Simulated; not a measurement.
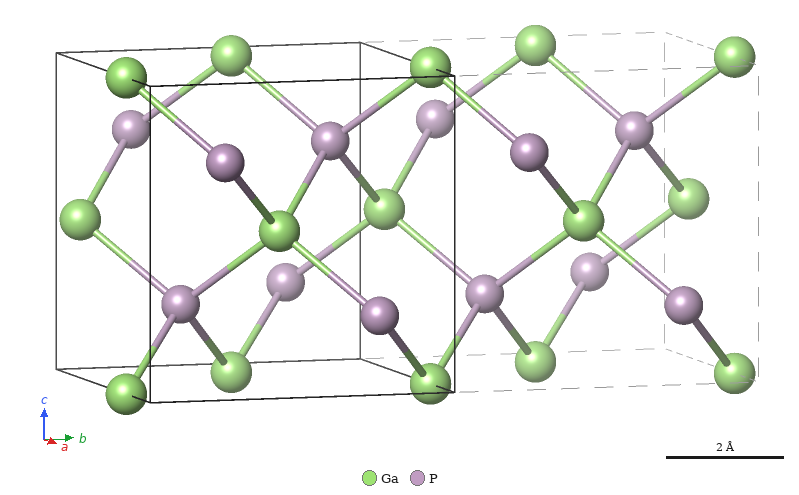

The crystal in a ball-and-stick representation, seen slightly off an axis. One conventional unit cell is drawn solid; the view covers 1×2×1 cells. Cell: a = 5.450 Å, b = 5.450 Å, c = 5.450 Å, α = 90.00°, β = 90.00°, γ = 90.00°.

Notes on the structure:

The material is GaP. Space group C222_1 (No. 20), lattice base-centred orthorhombic. One cell contains 4 Ga, 4 P, 8 atoms in all. Ga is linked to four P in a tetrahedral arrangement at about 2.4 Å. Around each P lie four Ga in a tetrahedral arrangement at about 2.4 Å. The bonds build a three-dimensional framework.

The cell started as a structure as deposited in the Crystallography Open Database. The cell was then strained or its atoms displaced on purpose. The program was used for an electronic-structure calculation on it.

The r2SCAN single point behind this (4 atoms in its input) took 27 s on 2 threads of Intel Xeon at 2.5 GHz (Skylake/Cascade Lake), with a peak memory of 0.54 GiB. The host was shared with other jobs. The program was a development build.
